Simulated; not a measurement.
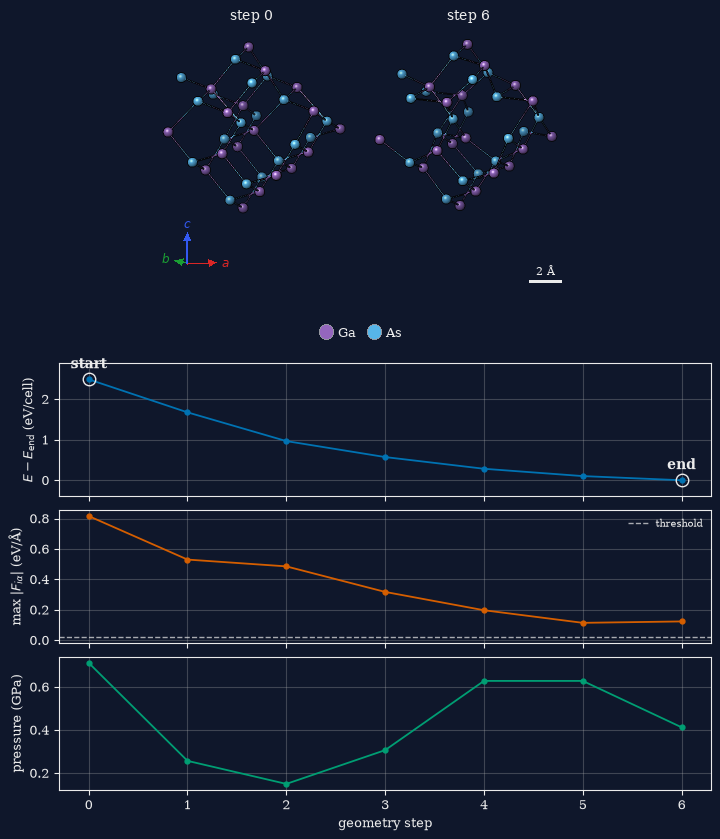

First and last geometry of a relaxation of an interface cell of composition GaAs, with the history of the run. A ball-and-stick model of the atoms within 5.8 Å of the atom that moves most (axes of the conventional cell (2 times the calculation's cell)), seen from a free direction. Lengths and directions refer to the drawn axes.

Case: symmetric tilt boundary Sigma 5 (2 1 0), mirror on a plane, shift [0.5, 0].

Theory: DFT PBE, scalar-relativistic, plane waves, PAW. Set-up: plane-wave cutoff 420 eV; k-point mesh 6 × 6 × 2; occupations gaussian; smearing width 0.05 eV; no spin polarisation; cell relaxed at fixed a, b, alpha, beta, gamma; force threshold 0.02 eV/Å; at most 60 steps.

Did the run converge, and what did it change?

The run was cut off at its time limit before it had confirmed the relaxation, so the last structure need not be the relaxed one. The largest moves relative to the cell, 0.76 Å, are those of Ga atoms. By element the largest moves are Ga 0.76 Å, As 0.59 Å. The drawn cell changes as follows: a unchanged at 5.745 Å, b unchanged at 12.847 Å, c 25.994 → 26.357 Å (+1.4 %); the volume changes by +1.4 %. Near-neighbour distances that change, for instance: As–Ga 3.177 → 3.909 Å, As–Ga 3.177 → 2.567 Å, As–As 3.741 → 3.254 Å, As–Ga 2.606 → 3.048 Å. Bond angles that change, for instance: Ga–As–Ga 109.5° → 78.7°, As–Ga–As 96.4° → 122.2°, As–Ga–As 109.5° → 134.5°. The energy falls by 2.486 eV per cell of the calculation in 6 geometry steps. Largest force component: 0.82 eV/Å at the start, 0.12 eV/Å at the end. The pressure goes from 0.71 to 0.41 GPa.

Cost: the PBE cell relaxation behind this (40 atoms in its input) was stopped at its time limit after 31 min of wall time on 4 threads of Intel Xeon 6975P-C (Granite Rapids), with a peak memory of 8.9 GiB. The command was `dft run input.yaml --threads 4 --pin off --max-ram 12288MiB --backend cpu --events-out ev --progress --plain --runs-dir out`. The host was shared, so the time is rough. The program was a development build.
